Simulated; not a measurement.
## Ga4CuAs4: single-point calculation (part 1 of 2)

The run: single-point calculation of Ga4CuAs4 (slab, 9 atoms in the cell). Method and program: DFT PBE+D3(BJ), scalar-relativistic, plane waves, PAW, PAW set soft_1, spin-polarised.

The structure derives from a Materials Project entry. Figures and captions count atoms from 1; the log counts them from 0 in places.

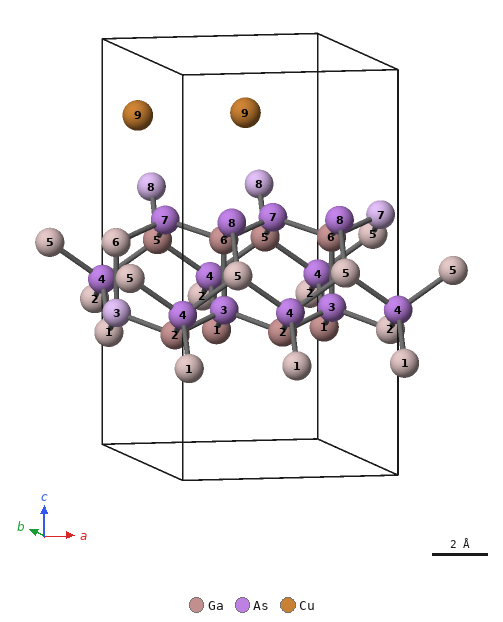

Fig. 1: The structure as given in the input (ball-and-stick view of the 2 × 1 repeat of the cell, with the vacuum cut short, seen slightly off an axis; neighbours outside the cell are drawn fainter; atoms are numbered from 1 in the order of the input). An atom can appear more than once, as a periodic image.

**Key numbers**

```json
{"quantity": "outcome", "value": "converged"}
{"quantity": "electrons treated", "value": "131"}
{"quantity": "free energy", "value": "−41179.0249 eV"}
{"quantity": "work function, top face", "value": "4.70 eV"}
{"quantity": "work function, bottom face", "value": "4.10 eV"}
{"quantity": "Fermi energy", "value": "−0.715 eV"}
{"quantity": "gap on the k-point mesh", "value": "none (metallic)"}
{"quantity": "net moment of the cell", "value": "0.00 μB"}
{"quantity": "integrated absolute moment", "value": "0.00 μB"}
{"quantity": "work function (upper face)", "value": "4.70 eV"}
{"quantity": "largest force (length of the vector)", "value": "0.630 eV/Å"}
{"quantity": "hardware", "value": "4 threads of Arm Neoverse V1, 24 GiB of memory available, shared host"}
{"quantity": "wall time", "value": "2.8 min (CPU time 11 min)"}
{"quantity": "peak memory", "value": "2.1 GiB"}
```

**Notes**

The program warns: starting moments were lost or changed; the exchange-correlation potential is rough where the density is thin.

**Input**
```yaml
crystal:
  lattice:
    - [3.9999822066, 0.0, 0.0]
    - [-1.9999911033, 7.4524773554, 0.0]
    - [0.0, 0.0, 22.2004822617]
  atoms:
    - { symbol: Ga, position: [0.8759906466, 0.7519812933, 0.1801762661] }
    - { symbol: Ga, position: [0.1439957164, 0.2879914327, 0.2032021449] }
    - { symbol: As, position: [0.729483705, 0.4589674099, 0.2318147283] }
    - { symbol: As, position: [0.9974887746, 0.9949775492, 0.2548406069] }
    - { symbol: Ga, position: [0.4749146438, 0.9492818228, 0.3220236707] }
    - { symbol: Ga, position: [0.7412508078, 0.4813647648, 0.3490837736] }
    - { symbol: As, position: [0.3294584589, 0.6576817509, 0.3737256753] }
    - { symbol: As, position: [0.5964416332, 0.1869974998, 0.3964095085] }
    - { symbol: Cu, position: [1.0964416332, 0.6869974998, 0.5495593347], spin: 1.0 }
basis:
  ecutwfc: 420
kpoints:
  mp_grid: { grid: [7, 4, 1] }
hamiltonian:
  xc: pbe
  pseudopotentials: { kind: paw, paw: { folder: soft_1 } }
  dispersion: d3bj
scf:
  occupations: { method: gaussian, width: 0.05 }
output:
  forces: true
  eigenvalues: true
  populations: true
  write_density: true
  write_potential: true
  elf: true
  volumetric_format: npy
magnetization:
  spin_polarized: true
efield:
  axis: 3
  dipole_correction: true
  ramp_width: 0.04
```

Launched with:
```bash
dft run input.yaml --threads 4 --pin off --max-ram 12288MiB --backend cpu --events-out ev --progress --plain --runs-dir out
```

**Log**
```
Engine: dft, aarch64-unknown-linux-gnu
Pseudopotentials: kind: paw
Pseudopotential: Ga, paw, valence charge 13, recommended cutoff 420 eV (normal), [file]
Pseudopotential: As, paw, valence charge 15, recommended cutoff 420 eV (normal), [file]
Pseudopotential: Cu, paw, valence charge 19, recommended cutoff 420 eV (normal), [file]
Functional definition: PBE
  parameter kappa = 0.804
  parameter beta = 0.06672455060314922
  exchange = pbe_x(kappa = kappa, mu = beta*pi^2/3)
  correlation = pbe_c(beta = beta)
Crystal: 9 atoms, lattice volume = 661.791 Å³
Basis set: ecut = 420 eV, 12949 PW (Γ), exchange–correlation on 54×108×300 points (8 copies of the dense FFT grid, shifted against one another)
Bands: 80, of which v1, the nominal top of the filled ones, is band 66 counted from 1 (65 counted from 0)
Symmetry: 1 space group operations
k-points: 15 of 28 (time reversal used)
Non-local potential: Ga, projectors of the file, l = 0: 2, l = 1: 2, l = 2: 3, l = 3: 1
Non-local potential: As, projectors of the file, l = 0: 2, l = 1: 2, l = 2: 3, l = 3: 1
Non-local potential: Cu, projectors of the file, l = 0: 3, l = 1: 2, l = 2: 3, l = 3: 1
PAW form: soft (Blöchl's): semilocal exchange-correlation on the pseudo side does not see the compensation charge
PAW one-centre angular grid: Ga, 590 points (default); XC on 64 Gauss nodes
PAW one-centre angular grid: As, 590 points (default); XC on 64 Gauss nodes
PAW one-centre angular grid: Cu, 590 points (default); XC on 64 Gauss nodes
Starting moments: Σ|m| = 1 μB on 1 of 9 sites
Initial wavefunctions: pseudopotential atomic-orbital guess
Functional: x = pbe(κ = 0.804, μ = 0.2195149727645171), c = pbe(β = 0.06672455060314922)
SCF iter   1: F=—  HF=-41181.899833 eV  |F-HF|=—  |Δ(HF+E_count)|=         —  Δρ=1.18e-1 (↑2.23e-2 ↓1.18e-1)  dr2=2.14e2  dr2_m=1.47e1  M=3.770 μB ∫|m|=3.814 μB  β_m=1.00  ethr=3.10e-3  p=-0.000 e·Å  D=-4.73e-7 V/Å  ΔV_dip=0.00 eV  dr2_dipole=4.42e1  V_vac-E_F(+/−)=4.62/4.62 eV  ⟨swp⟩=6.3  Hψ=8867  notcnv=0  defer=39
efield: sawtooth ramp at fractional position 0.8449 (placed from the atoms, in the widest stretch of the axis that holds none; the zero of the levels goes with the place), width 0.0400; the density the first Hamiltonian is built on has a dipole p = -0.000 e·Å; the dipole correction subtracts the counter field D = -4.73e-7 V/Å, which shifts the + side's vacuum level by +0.00 eV against the − side's; the planar-averaged density in the ramp window peaks in size at 3.2e-6 e/Å³
preconditioner: auto → LDOS  [metal: Δε(μ)=0.011 eV  Ē_g=12.256 eV  σ=0.050 eV  W_gap=0.12  n_scr=106 (ndim 8)  ℏωp=13.2 eV  f_vac=0.591  D(μ)=42.16/eV (n_scr^D=436)]
spin=Collinear: LDOS preconditioning applied to the charge; magnetization (m = ρ↑ − ρ↓) channel mixes plain (no charge-response kernel on spin).
SCF iter   2: F=—  HF=-41175.283500 eV  |F-HF|=—  |Δ(HF+E_count)|=    6.62e0  Δρ=9.17e-2 (↑6.48e-2 ↓9.17e-2)  dr2=2.79e2  dr2_m=1.16e0  M=4.805 μB ∫|m|=4.930 μB  β_m=1.00  ethr=3.10e-3  p=-0.001 e·Å  D=-2.51e-4 V/Å  ΔV_dip=0.01 eV  dr2_dipole=7.09e1  V_vac-E_F(+/−)=4.21/4.21 eV  ⟨swp⟩=3.1  Hψ=5090  notcnv=0  defer=198  κ⁻¹=1.0e0(r=1)
SCF iter   3: F=—  HF=-41187.048279 eV  |F-HF|=—  |Δ(HF+E_count)|=    1.18e1  Δρ=1.17e-1 (↑8.72e-2 ↓1.17e-1)  dr2=4.48e2  dr2_m=1.52e0  M=5.912 μB ∫|m|=5.952 μB  β_m=1.00  ethr=3.10e-3  p=-0.002 e·Å  D=-5.20e-4 V/Å  ΔV_dip=0.01 eV  dr2_dipole=8.50e1  V_vac-E_F(+/−)=4.81/4.80 eV  ⟨swp⟩=4.0  Hψ=5515  notcnv=0  defer=183  κ⁻¹=3.4e-1(r=2)
SCF iter   4: F=—  HF=-41174.483947 eV  |F-HF|=—  |Δ(HF+E_count)|=    1.26e1  Δρ=8.76e-2 (↑8.76e-2 ↓5.05e-2)  dr2=7.39e1  dr2_m=2.71e1  M=2.247 μB ∫|m|=2.312 μB  β_m=0.30  ethr=3.10e-3  p=-0.035 e·Å  D=-9.47e-3 V/Å  ΔV_dip=0.21 eV  dr2_dipole=2.69e1  V_vac-E_F(+/−)=3.91/3.70 eV  ⟨swp⟩=4.4  Hψ=5439  notcnv=0  defer=232  κ⁻¹=1.1e-3(r=3)
SCF iter   5: F=—  HF=-41176.966962 eV  |F-HF|=—  |Δ(HF+E_count)|=    2.48e0  Δρ=6.94e-2 (↑6.94e-2 ↓2.89e-2)  dr2=6.43e1  dr2_m=1.27e1  M=2.219 μB ∫|m|=2.354 μB  β_m=0.30  ethr=3.10e-3  p=-0.035 e·Å  D=-9.53e-3 V/Å  ΔV_dip=0.21 eV  dr2_dipole=2.30e1  V_vac-E_F(+/−)=4.10/3.89 eV  ⟨swp⟩=2.9  Hψ=3953  notcnv=0  defer=250  κ⁻¹=4.2e-4(r=4)
SCF iter   6: F=—  HF=-41178.142606 eV  |F-HF|=—  |Δ(HF+E_count)|=    1.18e0  Δρ=5.75e-2 (↑5.75e-2 ↓1.69e-2)  dr2=7.51e1  dr2_m=3.14e0  M=2.716 μB ∫|m|=2.810 μB  β_m=0.30  ethr=3.10e-3  p=-0.051 e·Å  D=-1.39e-2 V/Å  ΔV_dip=0.31 eV  dr2_dipole=2.59e1  V_vac-E_F(+/−)=4.36/4.05 eV  ⟨swp⟩=2.7  Hψ=3615  notcnv=0  defer=250  κ⁻¹=4.1e-4(r=5)
SCF iter   7: F=—  HF=-41178.689465 eV  |F-HF|=—  |Δ(HF+E_count)|=   5.47e-1  Δρ=4.99e-2 (↑4.99e-2 ↓1.55e-2)  dr2=3.94e1  dr2_m=5.53e0  M=1.989 μB ∫|m|=2.084 μB  β_m=0.30  ethr=3.10e-3  p=-0.078 e·Å  D=-2.13e-2 V/Å  ΔV_dip=0.47 eV  dr2_dipole=1.48e1  V_vac-E_F(+/−)=4.55/4.08 eV  ⟨swp⟩=2.4  Hψ=3798  notcnv=0  defer=236  κ⁻¹=2.2e-4(r=6)
SCF iter   8: F=—  HF=-41178.762631 eV  |F-HF|=—  |Δ(HF+E_count)|=   7.32e-2  Δρ=4.08e-2 (↑4.08e-2 ↓3.57e-2)  dr2=1.55e1  dr2_m=8.48e0  M=1.187 μB ∫|m|=1.199 μB  β_m=0.30  ethr=3.10e-3  p=-0.104 e·Å  D=-2.85e-2 V/Å  ΔV_dip=0.63 eV  dr2_dipole=4.93e0  V_vac-E_F(+/−)=4.80/4.17 eV  ⟨swp⟩=1.3  Hψ=2233  notcnv=0  defer=236  κ⁻¹=1.3e-4(r=7)
SCF iter   9: F=—  HF=-41178.995012 eV  |F-HF|=—  |Δ(HF+E_count)|=   2.32e-1  Δρ=3.94e-2 (↑3.15e-2 ↓3.94e-2)  dr2=9.87e0  dr2_m=7.25e0  M=0.687 μB ∫|m|=0.695 μB  β_m=0.30  ethr=3.10e-3  p=-0.107 e·Å  D=-2.92e-2 V/Å  ΔV_dip=0.65 eV  dr2_dipole=2.06e0  V_vac-E_F(+/−)=4.92/4.27 eV  ⟨swp⟩=1.6  Hψ=2735  notcnv=0  defer=236  κ⁻¹=5.0e-5(r=8)
SCF iter  10: F=—  HF=-41178.788464 eV  |F-HF|=—  |Δ(HF+E_count)|=   2.07e-1  Δρ=2.46e-2 (↑2.46e-2 ↓1.04e-2)  dr2=8.67e0  dr2_m=1.22e0  M=1.019 μB ∫|m|=1.035 μB  β_m=0.30  ethr=3.10e-3  p=-0.067 e·Å  D=-1.84e-2 V/Å  ΔV_dip=0.41 eV  dr2_dipole=1.86e0  V_vac-E_F(+/−)=4.51/4.10 eV  ⟨swp⟩=2.2  Hψ=2606  notcnv=0  defer=238  κ⁻¹=4.0e-5(r=8)
SCF iter  11: F=—  HF=-41178.624094 eV  |F-HF|=—  |Δ(HF+E_count)|=   1.64e-1  Δρ=2.13e-2 (↑2.13e-2 ↓1.97e-2)  dr2=1.22e1  dr2_m=1.46e-1  M=1.276 μB ∫|m|=1.342 μB  β_m=1.00  ethr=3.10e-3  p=-0.095 e·Å  D=-2.59e-2 V/Å  ΔV_dip=0.57 eV  dr2_dipole=2.64e0  V_vac-E_F(+/−)=4.67/4.10 eV  ⟨swp⟩=2.4  Hψ=2858  notcnv=0  defer=249  κ⁻¹=4.1e-5(r=8)
SCF iter  12: F=—  HF=-41178.407050 eV  |F-HF|=—  |Δ(HF+E_count)|=   2.17e-1  Δρ=1.83e-2 (↑1.83e-2 ↓4.58e-3)  dr2=2.90e0  dr2_m=3.49e-1  M=0.786 μB ∫|m|=0.878 μB  β_m=0.30  ethr=3.10e-3  p=-0.098 e·Å  D=-2.67e-2 V/Å  ΔV_dip=0.59 eV  dr2_dipole=4.10e-1  V_vac-E_F(+/−)=4.64/4.04 eV  ⟨swp⟩=1.4  Hψ=2313  notcnv=0  defer=248  κ⁻¹=3.8e-4(r=8)
SCF iter  13: F=—  HF=-41178.622098 eV  |F-HF|=—  |Δ(HF+E_count)|=   2.15e-1  Δρ=2.11e-2 (↑1.41e-2 ↓2.11e-2)  dr2=7.83e-1  dr2_m=1.84e0  M=0.313 μB ∫|m|=0.317 μB  β_m=0.42  ethr=2.21e-3  p=-0.117 e·Å  D=-3.19e-2 V/Å  ΔV_dip=0.71 eV  dr2_dipole=2.67e-1  V_vac-E_F(+/−)=4.87/4.16 eV  ⟨swp⟩=2.1  Hψ=2792  notcnv=0  defer=244
Mixer restart at iter 13: flushing history
spin-set hold released at iteration 13 (site moments contracting): the magnetisation degrees of freedom join the quasi-Newton model from the next iteration; the mixer history was flushed
SCF iter  14: F=—  HF=-41178.825020 eV  |F-HF|=—  |Δ(HF+E_count)|=   2.03e-1  Δρ=1.16e-2 (↑9.73e-3 ↓1.16e-2)  dr2=3.08e-1  dr2_m=6.66e-1  M=0.255 μB ∫|m|=0.260 μB  β_m=0.54  ethr=5.98e-4  p=-0.113 e·Å  D=-3.09e-2 V/Å  ΔV_dip=0.69 eV  dr2_dipole=1.29e-1  V_vac-E_F(+/−)=4.83/4.14 eV  ⟨swp⟩=2.1  Hψ=2682  notcnv=0  defer=247
density mixer auto → msr1: a metal under ldos (density of states about μ 1.02 of a free-electron gas's, 106 screened modes)
SCF iter  15: F=—  HF=-41179.097069 eV  |F-HF|=—  |Δ(HF+E_count)|=   2.72e-1  Δρ=5.38e-3 (↑3.95e-3 ↓5.38e-3)  dr2=3.50e-1  dr2_m=4.19e-3  M=0.079 μB ∫|m|=0.088 μB  β_m=0.43  ethr=2.35e-4  p=-0.115 e·Å  D=-3.13e-2 V/Å  ΔV_dip=0.70 eV  dr2_dipole=4.38e-3  V_vac-E_F(+/−)=4.81/4.12 eV  ⟨swp⟩=2.2  Hψ=4778  notcnv=0  defer=248
SCF iter  16: F=—  HF=-41179.005855 eV  |F-HF|=—  |Δ(HF+E_count)|=   9.12e-2  Δρ=7.89e-4 (↑7.89e-4 ↓7.21e-4)  dr2=1.05e-2  dr2_m=2.38e-3  M=0.075 μB ∫|m|=0.084 μB  β_m=0.70  ethr=2.35e-4  p=-0.106 e·Å  D=-2.90e-2 V/Å  ΔV_dip=0.64 eV  dr2_dipole=2.19e-3  V_vac-E_F(+/−)=4.76/4.11 eV  ⟨swp⟩=2.1  Hψ=4395  notcnv=0  defer=246
SCF iter  17: F=—  HF=-41179.024399 eV  |F-HF|=—  |Δ(HF+E_count)|=   1.85e-2  Δρ=5.76e-4 (↑2.17e-4 ↓5.76e-4)  dr2=1.67e-3  dr2_m=7.31e-4  M=0.044 μB ∫|m|=0.050 μB  β_m=0.74  ethr=8.03e-6  p=-0.097 e·Å  D=-2.66e-2 V/Å  ΔV_dip=0.59 eV  dr2_dipole=2.80e-4  V_vac-E_F(+/−)=4.70/4.11 eV  ⟨swp⟩=2.0  Hψ=4676  notcnv=0  defer=248
SCF iter  18: F=—  HF=-41179.024856 eV  |F-HF|=—  |Δ(HF+E_count)|=   4.57e-4  Δρ=8.91e-5 (↑8.91e-5 ↓5.33e-5)  dr2=3.30e-4  dr2_m=1.21e-5  M=0.037 μB ∫|m|=0.041 μB  β_m=0.81  ethr=1.27e-6  p=-0.098 e·Å  D=-2.67e-2 V/Å  ΔV_dip=0.59 eV  dr2_dipole=1.03e-4  V_vac-E_F(+/−)=4.70/4.11 eV  ⟨swp⟩=2.0  Hψ=4096  notcnv=0  defer=248
SCF iter  19: F=—  HF=-41179.024929 eV  |F-HF|=—  |Δ(HF+E_count)|=   7.33e-5  Δρ=4.39e-5 (↑4.39e-5 ↓3.46e-5)  dr2=8.33e-5  dr2_m=2.14e-6  M=0.030 μB ∫|m|=0.033 μB  β_m=0.72  ethr=2.52e-7  p=-0.098 e·Å  D=-2.68e-2 V/Å  ΔV_dip=0.59 eV  dr2_dipole=1.00e-5  V_vac-E_F(+/−)=4.70/4.10 eV  ⟨swp⟩=2.0  Hψ=2973  notcnv=0  defer=248
SCF iter  20: F=—  HF=-41179.024907 eV  |F-HF|=—  |Δ(HF+E_count)|=   2.30e-5  Δρ=2.62e-5 (↑2.62e-5 ↓1.86e-5)  dr2=2.63e-5  dr2_m=1.40e-6  M=0.026 μB ∫|m|=0.028 μB  β_m=0.71  ethr=6.36e-8  p=-0.098 e·Å  D=-2.68e-2 V/Å  ΔV_dip=0.59 eV  dr2_dipole=4.07e-6  V_vac-E_F(+/−)=4.70/4.10 eV  ⟨swp⟩=2.0  Hψ=3568  notcnv=0  defer=248
SCF iter  21: F=—  HF=-41179.024912 eV  |F-HF|=—  |Δ(HF+E_count)|=   5.05e-6  Δρ=1.66e-5 (↑1.66e-5 ↓1.35e-5)  dr2=8.83e-6  dr2_m=8.16e-7  M=0.020 μB ∫|m|=0.022 μB  β_m=0.67  ethr=2.01e-8  p=-0.098 e·Å  D=-2.68e-2 V/Å  ΔV_dip=0.60 eV  dr2_dipole=6.27e-7  V_vac-E_F(+/−)=4.70/4.10 eV  ⟨swp⟩=2.0  Hψ=3402  notcnv=0  defer=248
SCF iter  22: F=—  HF=-41179.024915 eV  |F-HF|=—  |Δ(HF+E_count)|=   2.94e-6  Δρ=1.03e-5 (↑9.90e-6 ↓1.03e-5)  dr2=1.59e-6  dr2_m=5.01e-7  M=0.016 μB ∫|m|=0.017 μB  β_m=0.82  ethr=6.74e-9  p=-0.098 e·Å  D=-2.69e-2 V/Å  ΔV_dip=0.60 eV  dr2_dipole=1.75e-9  V_vac-E_F(+/−)=4.70/4.10 eV  ⟨swp⟩=2.0  Hψ=3320  notcnv=0  defer=248
SCF iter  23: F=—  HF=-41179.024919 eV  |F-HF|=—  |Δ(HF+E_count)|=   4.82e-6  Δρ=6.69e-6 (↑5.72e-6 ↓6.69e-6)  dr2=3.41e-7  dr2_m=2.01e-7  M=0.010 μB ∫|m|=0.011 μB  β_m=0.86  ethr=1.21e-9  p=-0.098 e·Å  D=-2.69e-2 V/Å  ΔV_dip=0.60 eV  dr2_dipole=3.49e-8  V_vac-E_F(+/−)=4.70/4.10 eV  ⟨swp⟩=2.8  Hψ=3690  notcnv=0  defer=248
SCF iter  24: F=—  HF=-41179.024921 eV  |F-HF|=—  |Δ(HF+E_count)|=   1.34e-6  Δρ=5.12e-6 (↑4.66e-6 ↓5.12e-6)  dr2=1.68e-7  dr2_m=1.14e-7  M=0.008 μB ∫|m|=0.009 μB  β_m=0.88  ethr=2.60e-10  p=-0.098 e·Å  D=-2.69e-2 V/Å  ΔV_dip=0.60 eV  dr2_dipole=8.51e-9  V_vac-E_F(+/−)=4.70/4.10 eV  ⟨swp⟩=2.7  Hψ=3658  notcnv=0  defer=248
SCF iter  25: F=—  HF=-41179.024922 eV  |F-HF|=—  |Δ(HF+E_count)|=   9.38e-7  Δρ=4.31e-6 (↑4.31e-6 ↓4.26e-6)  dr2=2.09e-7  dr2_m=5.41e-8  M=0.005 μB ∫|m|=0.006 μB  β_m=0.89  ethr=7.63e-11  p=-0.098 e·Å  D=-2.69e-2 V/Å  ΔV_dip=0.60 eV  dr2_dipole=9.40e-10  V_vac-E_F(+/−)=4.70/4.10 eV  ⟨swp⟩=18.6  Hψ=19259  notcnv=0
SCF iter  26: F=—  HF=-41179.024922 eV  |F-HF|=—  |Δ(HF+E_count)|=   4.53e-7  Δρ=3.07e-6 (↑2.66e-6 ↓3.07e-6)  dr2=1.15e-7  dr2_m=2.25e-8  M=0.003 μB ∫|m|=0.004 μB  β_m=0.86  ethr=1.28e-10  p=-0.098 e·Å  D=-2.69e-2 V/Å  ΔV_dip=0.60 eV  dr2_dipole=7.44e-10  V_vac-E_F(+/−)=4.70/4.10 eV  ⟨swp⟩=2.5  Hψ=4144  notcnv=0
SCF iter  27: F=—  HF=-41179.024922 eV  |F-HF|=—  |Δ(HF+E_count)|=   2.11e-7  Δρ=1.27e-6 (↑1.19e-6 ↓1.27e-6)  dr2=1.95e-8  dr2_m=7.34e-9  M=0.002 μB ∫|m|=0.002 μB  β_m=0.79  ethr=7.63e-11  p=-0.098 e·Å  D=-2.69e-2 V/Å  ΔV_dip=0.60 eV  dr2_dipole=4.02e-10  V_vac-E_F(+/−)=4.70/4.10 eV  ⟨swp⟩=9.6  Hψ=15020  notcnv=0
SCF iter  28: F=—  HF=-41179.024922 eV  |F-HF|=—  |Δ(HF+E_count)|=   1.07e-7  Δρ=5.15e-7 (↑5.15e-7 ↓4.64e-7)  dr2=4.79e-9  dr2_m=9.28e-10  M=0.001 μB ∫|m|=0.001 μB  β_m=0.74  ethr=1.49e-11  p=-0.098 e·Å  D=-2.69e-2 V/Å  ΔV_dip=0.60 eV  dr2_dipole=9.74e-11  V_vac-E_F(+/−)=4.70/4.10 eV  ⟨swp⟩=9.9  Hψ=15150  notcnv=0
SCF iter  29: F=-41179.024922 eV  HF=-41179.024922 eV  |F-HF|=5.02e-10  |Δ(HF+E_count)|=   1.29e-8  Δρ=1.54e-7 (↑1.54e-7 ↓1.48e-7)  dr2=5.38e-10  dr2_m=6.46e-11  M=0.000 μB ∫|m|=0.000 μB  ethr=3.66e-12  p=-0.098 e·Å  D=-2.69e-2 V/Å  ΔV_dip=0.60 eV  dr2_dipole=8.92e-12  V_vac-E_F(+/−)=4.70/4.10 eV  ⟨swp⟩=8.0  Hψ=12944  notcnv=0
SCF 1 converged in 29 iterations: F = -41179.024922 eV  dr2 = 5.38e-10
  greatest PAW one-centre occupation: 1.000 electrons in one spin orbital (limit 2), on the Cu atom at site 8 (counted from 0), in its partial waves of l = 0
```

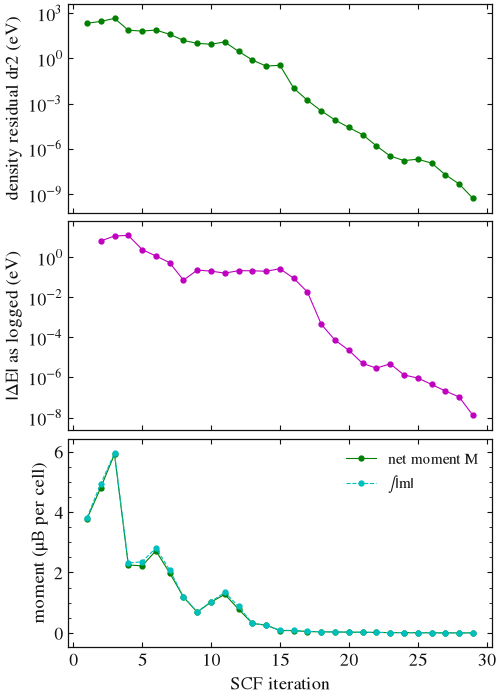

Fig. 2: Convergence of the self-consistent field: density residual dr2, size of the energy change and magnetic moment against the SCF iteration. The residual falls almost steadily, with no more than small rises. The net moment goes from 3.8 to 0.0 μB per cell, with excursions between 0.0 and 5.9 on the way, and ∫|m| falls to zero.
